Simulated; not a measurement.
# Geometry relaxation, with input and output: TiSi₈ (part 4 of 4)

TiSi₈ (slab, 9 atoms in the cell); DFT PBEsol, scalar-relativistic, plane waves, PAW; cutoff 420 eV, 8×6×1 k-mesh, Gaussian smearing of 0.05 eV, collinear spins. The structure derives from an entry of the Crystallography Open Database. The run did not end well. The input holds or restrains some coordinates. It belongs to a series of runs on one base structure; here: Ti put at a top Si site.

Geometry of the input (Å; fractional positions):
```
3.8417  0.0000  0.0000
0.0000  5.4330  0.0000
0.0000  0.0000  24.7626
Si 0.5000  0.0000  0.3433
Si 0.0000  0.2500  0.3433
Si 0.0000  0.5000  0.4208
Si 0.5000  0.7500  0.4208
Si 0.5000  0.0046  0.4985
Si 0.0000  0.2454  0.4985
Si 0.0000  0.5107  0.5708
Si 0.5000  0.7393  0.5708
Ti 0.0000  0.5107  0.6806
```

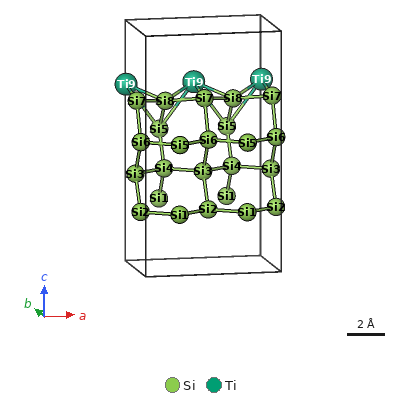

**Figure 1.** The geometry at step 17 of the log (ball-and-stick view of the 2 × 1 repeat of the cell, with the vacuum cut short, seen slightly off an axis; atoms are numbered from 1 in the order of the input).

## Trajectory as extended XYZ, continued
```
9
Lattice="3.8417 0.0000 0.0000 0.0000 5.4330 0.0000 0.0000 0.0000 24.7626" Properties=species:S:1:pos:R:3:forces:R:3 step=14 energy=-7440.53407
Si    1.9209    0.0000    8.5000    0.0000   0.4690   0.3348
Si    0.0000    1.3583    8.5000    0.0000  -0.4255   0.2136
Si    0.0000    2.7165   10.4209    0.0000  -0.1422   0.0382
Si    1.9209    4.0748   10.4209    0.0000  -0.2343  -0.3104
Si    1.9209   -0.0631   12.3719    0.0000   0.0311   0.0605
Si    0.0000    1.3199   12.3966    0.0000   0.0305   0.0683
Si    0.0000    2.3366   14.5630    0.0000  -0.0452   0.0216
Si    1.9209    3.8494   14.2142    0.0000  -0.2997   0.1989
Ti    0.0000    4.8373   15.5132    0.0000   0.6177  -0.6233
9
Lattice="3.8417 0.0000 0.0000 0.0000 5.4330 0.0000 0.0000 0.0000 24.7626" Properties=species:S:1:pos:R:3:forces:R:3 step=15 energy=-7440.73127
Si    1.9209    0.0000    8.5000    0.0000   0.4714   0.3479
Si    0.0000    1.3583    8.5000    0.0000  -0.4183   0.2171
Si    0.0000    2.7165   10.4209    0.0000  -0.1904   0.0391
Si    1.9209    4.0748   10.4209    0.0000  -0.2114  -0.2665
Si    1.9209   -0.0691   12.3851    0.0000   0.0111   0.1138
Si    0.0000    1.3206   12.4081    0.0000  -0.0053   0.0956
Si    0.0000    2.3227   14.5865    0.0000   0.0391  -0.0263
Si    1.9209    3.8089   14.2201    0.0000  -0.2769   0.2608
Ti    0.0000    4.9748   15.3749    0.0000   0.5797  -0.7861
9
Lattice="3.8417 0.0000 0.0000 0.0000 5.4330 0.0000 0.0000 0.0000 24.7626" Properties=species:S:1:pos:R:3:forces:R:3 step=16 energy=-7440.93449
Si    1.9209    0.0000    8.5000    0.0000   0.4775   0.3603
Si    0.0000    1.3583    8.5000    0.0000  -0.4230   0.1930
Si    0.0000    2.7165   10.4209    0.0000  -0.2455   0.0608
Si    1.9209    4.0748   10.4209    0.0000  -0.1722  -0.1945
Si    1.9209   -0.0777   12.4027    0.0000  -0.0392   0.1706
Si    0.0000    1.3175   12.4197    0.0000  -0.0116   0.1049
Si    0.0000    2.3213   14.5988    0.0000   0.2125  -0.0788
Si    1.9209    3.7787   14.2375    0.0000  -0.2283   0.2573
Ti    0.0000    5.0927   15.2197    0.0000   0.4280  -0.8716
9
Lattice="3.8417 0.0000 0.0000 0.0000 5.4330 0.0000 0.0000 0.0000 24.7626" Properties=species:S:1:pos:R:3:forces:R:3 step=17 energy=-7441.16911
Si    1.9209    0.0000    8.5000    0.0000   0.4771   0.3453
Si    0.0000    1.3583    8.5000    0.0000  -0.4321   0.1526
Si    0.0000    2.7165   10.4209    0.0000  -0.3345   0.1079
Si    1.9209    4.0748   10.4209    0.0000  -0.0821  -0.0161
Si    1.9209   -0.0913   12.4344    0.0000  -0.1228   0.1838
Si    0.0000    1.3138   12.4343    0.0000   0.0548   0.0742
Si    0.0000    2.3576   14.5889    0.0000   0.0208   0.1270
Si    1.9209    3.7542   14.2727    0.0000  -0.0395   0.1551
Ti    0.0000    5.1704   15.0408    0.0000   0.4580  -1.1279
9
Lattice="3.8417 0.0000 0.0000 0.0000 5.4330 0.0000 0.0000 0.0000 24.7626" Properties=species:S:1:pos:R:3:forces:R:3 step=18 energy=-7441.43240
Si    1.9209    0.0000    8.5000    0.0000   0.4570   0.2601
Si    0.0000    1.3583    8.5000    0.0000  -0.4629   0.1741
Si    0.0000    2.7165   10.4209    0.0000  -0.3907   0.1718
Si    1.9209    4.0748   10.4209    0.0000  -0.0001   0.1332
Si    1.9209   -0.1048   12.4602    0.0000  -0.1535   0.2102
Si    0.0000    1.3172   12.4473    0.0000   0.1486   0.0436
Si    0.0000    2.3755   14.5992    0.0000  -0.0067   0.2352
Si    1.9209    3.7432   14.2978    0.0000   0.1008   0.2068
Ti    0.0000    5.2322   14.8603    0.0000   0.3075  -1.4347
9
Lattice="3.8417 0.0000 0.0000 0.0000 5.4330 0.0000 0.0000 0.0000 24.7626" Properties=species:S:1:pos:R:3:forces:R:3 step=19 energy=-7441.70782
Si    1.9209    0.0000    8.5000    0.0000   0.4610   0.2566
Si    0.0000    1.3583    8.5000    0.0000  -0.4460   0.1200
Si    0.0000    2.7165   10.4209    0.0000  -0.4259   0.1973
Si    1.9209    4.0748   10.4209    0.0000   0.0674   0.2570
Si    1.9209   -0.1163   12.4835    0.0000  -0.1732   0.0606
Si    0.0000    1.3305   12.4553    0.0000   0.1831  -0.0821
Si    0.0000    2.3890   14.6185    0.0000   0.0379   0.1774
Si    1.9209    3.7427   14.3266    0.0000   0.0348   0.1161
Ti    0.0000    5.2681   14.6733    0.0000   0.2607  -1.1027
```

## What the run reported

```tsv
quantity	value
outcome	stopped at the time limit
wall time	16 min (CPU time 29 min)
peak memory	1.1 GiB
```

## What went wrong

The run was cut off by its time limit, so the output is incomplete.

Hardware: 2 threads of Intel Xeon Platinum 8488C (Sapphire Rapids). The host was shared, and the program was a development build.
